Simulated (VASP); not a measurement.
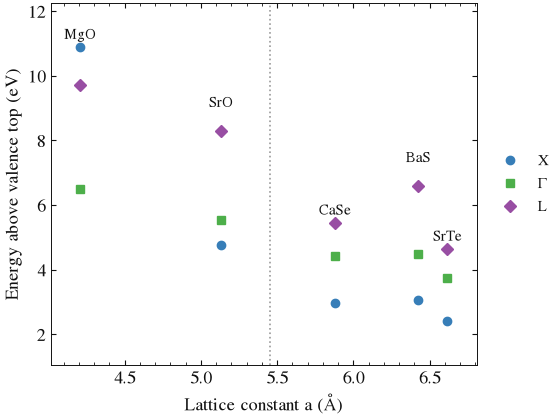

Lowest conduction level at each named k point, counted from the valence-band top at Γ, for six rocksalt crystals against the lattice constant, each in its database cell. All by VASP with HSE06, without spin-orbit coupling, no moments; potentials: VASP PAW PBE potentials, release 64 (Mg, O) (MgO); VASP PAW PBE potentials, release 64 (Sr_sv, O) (SrO); VASP PAW PBE potentials, release 64 (Se, Mg) (MgSe); VASP PAW PBE potentials, release 64 (Ca_sv, Se) (CaSe); VASP PAW PBE potentials, release 64 (Ba_sv, S) (BaS); VASP PAW PBE potentials, release 64 (Te, Sr_sv) (SrTe).

```
compound  a (Å)    k mesh  X (eV)  Γ (eV)  L (eV)
     MgO  4.208  10×10×10   10.88    6.49    9.71
     SrO  5.132     6×6×6    4.76    5.53    8.30
    CaSe  5.877     6×6×6    2.95    4.43    5.44
     BaS  6.424     4×4×4    3.05    4.50    6.59
    SrTe  6.615     4×4×4    2.40    3.73    4.63
```

Question: MgSe (a = 5.451 Å, dotted line) is left out. Estimate its value at Γ.

Answer: A straight line through the other values at Γ gives 5.15 eV. The run gives 2.67 eV at X, 3.60 eV at Γ and 4.76 eV at L, so the line misses by 1.55 eV: a straight line in the lattice constant doesn't capture this level.

Question: With the valence top at Γ, which of these have their lowest conduction level there too?

Answer: MgO (direct among these points); SrO has it at X, MgSe has it at X, CaSe has it at X, BaS has it at X and SrTe has it at X.

The PAW data sets were made with another functional. Spin-orbit coupling is left out, which matters for Ba, Te and Se. MgO, SrO, CaSe and BaS: the cell was derived from a database entry in an earlier step, so it needn't be the measured one. MgSe, CaSe and SrTe: the k mesh is thin for exact exchange. BaS: the k mesh is coarse, so the values aren't converged, least of all with exact exchange. The cells aren't all at rest for this functional, so they lie at different pressures.

Wall times with 2 atoms in the input: HSE06 band structure (4 runs), 4.1 to 7.3 min each on 1 to 8 MPI ranks; HSE06 single point (2 runs), 5.2 to 9.7 min each on one MPI rank. They ran on various AMD EPYC and Intel Xeon processors. Launch command of the longest: `mpirun -np 1 vasp_std > vasp.out`. This isn't a like-for-like benchmark. The hosts were shared with other jobs, which can slow a run.
